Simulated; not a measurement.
Geometry relaxation, with input and output: Ta (part 1 of 2)

Ta (slab, 3 atoms in the cell), computed with DFT PBE, scalar-relativistic, plane waves, PAW, PAW set soft_1, no spin polarisation.

The structure derives from an entry of the Crystallography Open Database. The input holds or restrains some coordinates. Figures and captions count atoms from 1; the log counts them from 0 in places.

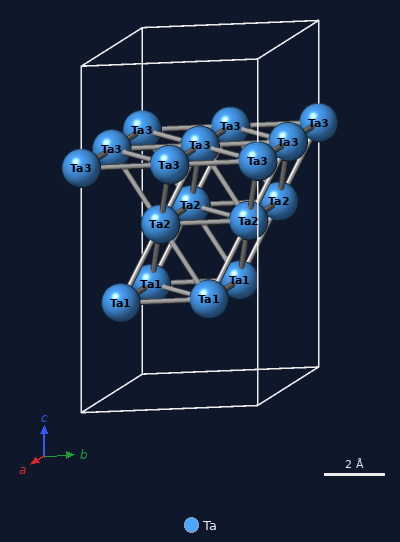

*The structure as given in the input (ball-and-stick view of the 2 × 2 repeat of the cell, with the vacuum cut short, seen slightly off an axis; atoms are numbered from 1 in the order of the input). An atom can appear more than once, as a periodic image.*

### Summary

```json
{"quantity": "outcome", "value": "converged under the restraints of the input"}
{"quantity": "electrons treated", "value": "39"}
{"quantity": "free energy", "value": "−29796.7155 eV"}
{"quantity": "work function, top face", "value": "4.67 eV"}
{"quantity": "work function, bottom face", "value": "4.66 eV"}
{"quantity": "Fermi energy", "value": "4.274 eV"}
{"quantity": "gap on the k-point mesh", "value": "none (metallic)"}
{"quantity": "final volume", "value": "145.77 Å³"}
{"quantity": "work function (upper face)", "value": "4.67 eV"}
{"quantity": "largest force (length of the vector) at the end, held atoms and coordinates included", "value": "0.011 eV/Å"}
{"quantity": "hardware", "value": "4 threads of Arm Neoverse V2, 24 GiB of memory available, shared host"}
{"quantity": "wall time", "value": "4.6 s (CPU time 17 s)"}
{"quantity": "peak memory", "value": "0.41 GiB"}
```

### Remarks

Spin–orbit coupling is left out, which matters for Ta.

### The input
```yaml
crystal:
  lattice:
    - [2.9861803517, 0.0, 0.0]
    - [-1.4930901758, 2.5861080448, 0.0]
    - [0.0, 0.0, 18.8764120944]
  atoms:
    - { symbol: Ta, position: [0.6666666667, 0.3333333333, 0.370833184] }
    - { symbol: Ta, position: [0.3333333333, 0.6666666667, 0.5] }
    - { symbol: Ta, position: [0.0, 0.0, 0.629166816] }
basis:
  ecutwfc: 420
kpoints:
  mp_grid: { grid: [12, 12, 1] }
hamiltonian:
  xc: pbe
  pseudopotentials: { kind: paw, paw: { folder: soft_1 } }
scf:
  occupations: { method: gaussian, width: 0.1 }
output:
  forces: true
  eigenvalues: true
relax:
  adjacent_minimum: "off"
  f_tol: 0.03
  max_steps: 50
  constraints: [{ sites: [0] }]
efield:
  axis: 3
  dipole_correction: true
  ramp_width: 0.04
```

Run as:
```bash
dft run input.yaml --threads 4 --pin off --max-ram 12288MiB --backend cpu --events-out ev --progress --plain --runs-dir out
```

### Output
```
Engine: dft, aarch64-unknown-linux-gnu
Pseudopotentials: kind: paw
Pseudopotential: Ta, paw, valence charge 13, recommended cutoff 420 eV (normal), [file]
Functional definition: PBE
  parameter kappa = 0.804
  parameter beta = 0.06672455060314922
  exchange = pbe_x(kappa = kappa, mu = beta*pi^2/3)
  correlation = pbe_c(beta = beta)
Crystal: 3 atoms, lattice volume = 145.775 Å³
Basis set: ecut = 420 eV, 2739 PW (Γ), exchange–correlation on 40×40×256 points (8 copies of the dense FFT grid, shifted against one another)
Bands: 24, of which v1, the nominal top of the filled ones, is band 20 counted from 1 (19 counted from 0)
Symmetry: 6 space group operations
k-points: 19 of 144 (time reversal used)
Non-local potential: Ta, projectors of the file, l = 0: 3, l = 1: 2, l = 2: 2, l = 3: 1
PAW form: soft (Blöchl's): semilocal exchange-correlation on the pseudo side does not see the compensation charge
PAW one-centre angular grid: Ta, 590 points (default); XC on 64 Gauss nodes
Initial density: superposition of atomic densities (neutral atoms: chi_scale 0, normalization atom)
Initial wavefunctions: pseudopotential atomic-orbital guess
Functional: x = pbe(κ = 0.804, μ = 0.2195149727645171), c = pbe(β = 0.06672455060314922)
SCF iter   1: F=—  HF=-29798.380543 eV  |F-HF|=—  |Δ(HF+E_count)|=         —  Δρ=3.82e-2  dr2=1.79e1  ethr=3.10e-3  p=0.000 e·Å  D=8.81e-14 V/Å  ΔV_dip=-0.00 eV  dr2_dipole=3.79e-7  V_vac-E_F(+/−)=6.82/6.82 eV  ⟨swp⟩=7.1  Hψ=2195  notcnv=0
efield: sawtooth ramp at fractional position 0.9800 (placed from the atoms, in the widest stretch of the axis that holds none; the zero of the levels goes with the place), width 0.0400; the density the first Hamiltonian is built on has a dipole p = 0.000 e·Å; the dipole correction subtracts the counter field D = 8.81e-14 V/Å, which shifts the + side's vacuum level by -0.00 eV against the − side's; the planar-averaged density in the ramp window peaks in size at 4.7e-7 e/Å³
preconditioner: auto → LDOS  [metal: Δε(μ)=0.043 eV  Ē_g=3.782 eV  σ=0.100 eV  W_gap=0.23  n_scr=12 (ndim 8)  ℏωp=11.9 eV  f_vac=0.504  D(μ)=4.51/eV (n_scr^D=14)  β→1.0]
SCF iter   2: F=—  HF=-29797.014716 eV  |F-HF|=—  |Δ(HF+E_count)|=    1.37e0  Δρ=2.33e-2  dr2=5.09e0  ethr=3.10e-3  p=0.001 e·Å  D=9.04e-4 V/Å  ΔV_dip=-0.02 eV  dr2_dipole=4.93e-4  V_vac-E_F(+/−)=3.98/4.00 eV  ⟨swp⟩=3.4  Hψ=1163  notcnv=0
SCF iter   3: F=—  HF=-29796.719906 eV  |F-HF|=—  |Δ(HF+E_count)|=   2.95e-1  Δρ=5.93e-3  dr2=1.51e-1  ethr=3.10e-3  p=-0.000 e·Å  D=-5.10e-4 V/Å  ΔV_dip=0.01 eV  dr2_dipole=2.25e-3  V_vac-E_F(+/−)=5.05/5.04 eV  ⟨swp⟩=2.5  Hψ=873  notcnv=0
SCF iter   4: F=—  HF=-29796.709990 eV  |F-HF|=—  |Δ(HF+E_count)|=   9.92e-3  Δρ=2.05e-3  dr2=1.60e-2  ethr=3.87e-4  p=0.000 e·Å  D=3.63e-5 V/Å  ΔV_dip=-0.00 eV  dr2_dipole=8.42e-8  V_vac-E_F(+/−)=4.80/4.80 eV  ⟨swp⟩=2.6  Hψ=872  notcnv=0  defer=3
SCF iter   5: F=—  HF=-29796.709356 eV  |F-HF|=—  |Δ(HF+E_count)|=   6.34e-4  Δρ=6.58e-4  dr2=6.41e-4  ethr=4.10e-5  p=-0.000 e·Å  D=-1.46e-4 V/Å  ΔV_dip=0.00 eV  dr2_dipole=7.13e-6  V_vac-E_F(+/−)=4.75/4.74 eV  ⟨swp⟩=2.5  Hψ=693  notcnv=0  defer=3
SCF iter   6: F=—  HF=-29796.709493 eV  |F-HF|=—  |Δ(HF+E_count)|=   1.37e-4  Δρ=1.86e-4  dr2=1.12e-4  ethr=1.64e-6  p=0.000 e·Å  D=3.74e-5 V/Å  ΔV_dip=-0.00 eV  dr2_dipole=2.02e-6  V_vac-E_F(+/−)=4.72/4.72 eV  ⟨swp⟩=2.6  Hψ=770  notcnv=0  defer=3
SCF iter   7: F=—  HF=-29796.709508 eV  |F-HF|=—  |Δ(HF+E_count)|=   1.52e-5  Δρ=7.20e-5  dr2=2.95e-5  ethr=2.88e-7  p=-0.000 e·Å  D=-6.51e-5 V/Å  ΔV_dip=0.00 eV  dr2_dipole=1.59e-6  V_vac-E_F(+/−)=4.70/4.70 eV  ⟨swp⟩=2.6  Hψ=775  notcnv=0  defer=3
SCF iter   8: F=-29796.709505 eV  HF=-29796.709505 eV  |F-HF|=9.90e-8  |Δ(HF+E_count)|=   2.72e-6  Δρ=2.67e-5  dr2=2.06e-6  ethr=5.77e-8  p=0.000 e·Å  D=8.77e-6 V/Å  ΔV_dip=-0.00 eV  dr2_dipole=5.54e-8  V_vac-E_F(+/−)=4.69/4.69 eV  ⟨swp⟩=9.4  Hψ=2276  notcnv=0
SCF 1 converged in 8 iterations: F = -29796.709505 eV  dr2 = 2.06e-6
  greatest PAW one-centre occupation: 0.999 electrons in one spin orbital (limit 2), on the Ta atom at site 1 (counted from 0), in its partial waves of l = 0
relax step   1: F+E_penalty+E_count = -29796.70950511 eV  Δ(F+E_penalty+E_count) = +0.000e0 eV  max|allowed force component| = 1.619e-1 eV/Å  Δτ_max = 0.0000 Å  (8 SCF iters, dr2 threshold 2.25e-5 eV, accepted)
Initial density: handed on by an earlier stage of this run
Initial wavefunctions: those handed on with the density
SCF iter   1: F=—  HF=-29796.748077 eV  |F-HF|=—  |Δ(HF+E_count)|=         —  Δρ=1.10e-2  dr2=2.79e0  ethr=3.10e-3  p=0.000 e·Å  D=8.77e-6 V/Å  ΔV_dip=-0.00 eV  dr2_dipole=1.23e0  V_vac-E_F(+/−)=4.67/4.67 eV  ⟨swp⟩=4.6  Hψ=1302  notcnv=0  defer=3
efield: sawtooth ramp at fractional position 0.9800 (handed on by an earlier solve), width 0.0400; the density the first Hamiltonian is built on has a dipole p = 0.000 e·Å; the dipole correction subtracts the counter field D = 8.77e-6 V/Å, which shifts the + side's vacuum level by -0.00 eV against the − side's; the planar-averaged density in the ramp window peaks in size at 3.0e-6 e/Å³
preconditioner: auto → LDOS  [metal: Δε(μ)=0.024 eV  Ē_g=3.474 eV  σ=0.100 eV  W_gap=0.13  n_scr=12 (ndim 8)  ℏωp=11.9 eV  f_vac=0.521  D(μ)=4.74/eV (n_scr^D=14)  β→1.0]
SCF iter   2: F=—  HF=-29796.714076 eV  |F-HF|=—  |Δ(HF+E_count)|=   3.40e-2  Δρ=3.18e-3  dr2=1.89e-1  ethr=3.10e-3  p=0.013 e·Å  D=1.64e-2 V/Å  ΔV_dip=-0.31 eV  dr2_dipole=1.06e-1  V_vac-E_F(+/−)=4.37/4.68 eV  ⟨swp⟩=1.9  Hψ=632  notcnv=0
SCF iter   3: F=—  HF=-29796.705472 eV  |F-HF|=—  |Δ(HF+E_count)|=   8.60e-3  Δρ=9.61e-4  dr2=5.90e-3  ethr=4.85e-4  p=0.003 e·Å  D=3.97e-3 V/Å  ΔV_dip=-0.08 eV  dr2_dipole=8.98e-4  V_vac-E_F(+/−)=4.58/4.65 eV  ⟨swp⟩=2.3  Hψ=620  notcnv=0
SCF iter   4: F=—  HF=-29796.704692 eV  |F-HF|=—  |Δ(HF+E_count)|=   7.80e-4  Δρ=4.43e-4  dr2=1.07e-3  ethr=1.51e-5  p=0.003 e·Å  D=3.36e-3 V/Å  ΔV_dip=-0.06 eV  dr2_dipole=7.20e-5  V_vac-E_F(+/−)=4.58/4.65 eV  ⟨swp⟩=2.4  Hψ=815  notcnv=0
SCF iter   5: F=—  HF=-29796.704607 eV  |F-HF|=—  |Δ(HF+E_count)|=   8.45e-5  Δρ=2.10e-4  dr2=2.42e-4  ethr=2.75e-6  p=0.001 e·Å  D=1.86e-3 V/Å  ΔV_dip=-0.04 eV  dr2_dipole=6.81e-9  V_vac-E_F(+/−)=4.61/4.64 eV  ⟨swp⟩=2.0  Hψ=551  notcnv=0
SCF iter   6: F=—  HF=-29796.704594 eV  |F-HF|=—  |Δ(HF+E_count)|=   1.33e-5  Δρ=6.57e-5  dr2=3.05e-5  ethr=6.21e-7  p=0.001 e·Å  D=7.97e-4 V/Å  ΔV_dip=-0.02 eV  dr2_dipole=1.54e-7  V_vac-E_F(+/−)=4.63/4.64 eV  ⟨swp⟩=2.4  Hψ=633  notcnv=0
SCF iter   7: F=—  HF=-29796.704593 eV  |F-HF|=—  |Δ(HF+E_count)|=   5.05e-7  Δρ=1.43e-5  dr2=1.91e-6  ethr=7.81e-8  p=0.000 e·Å  D=3.69e-4 V/Å  ΔV_dip=-0.01 eV  dr2_dipole=4.82e-7  V_vac-E_F(+/−)=4.63/4.64 eV  ⟨swp⟩=2.5  Hψ=691  notcnv=0
SCF iter   8: F=-29796.704593 eV  HF=-29796.704594 eV  |F-HF|=5.71e-8  |Δ(HF+E_count)|=   1.24e-7  Δρ=4.32e-6  dr2=7.48e-8  ethr=4.20e-9  p=0.000 e·Å  D=2.91e-4 V/Å  ΔV_dip=-0.01 eV  dr2_dipole=2.46e-8  V_vac-E_F(+/−)=4.64/4.64 eV  ⟨swp⟩=7.9  Hψ=2156  notcnv=0
SCF 2 converged in 8 iterations: F = -29796.704593 eV  dr2 = 7.48e-8
relax step   2: F+E_penalty+E_count = -29796.70459350 eV  Δ(F+E_penalty+E_count) = +4.912e-3 eV  max|allowed force component| = 2.671e-1 eV/Å  Δτ_max = 0.1637 Å  (8 SCF iters, dr2 threshold 1.64e-6 eV, rejected (line search))
iter 1 solved again at ethr=1.37e-3 eV; its pass at ethr=3.10e-3 eV (dr2=5.36e-1 eV) is discarded
```
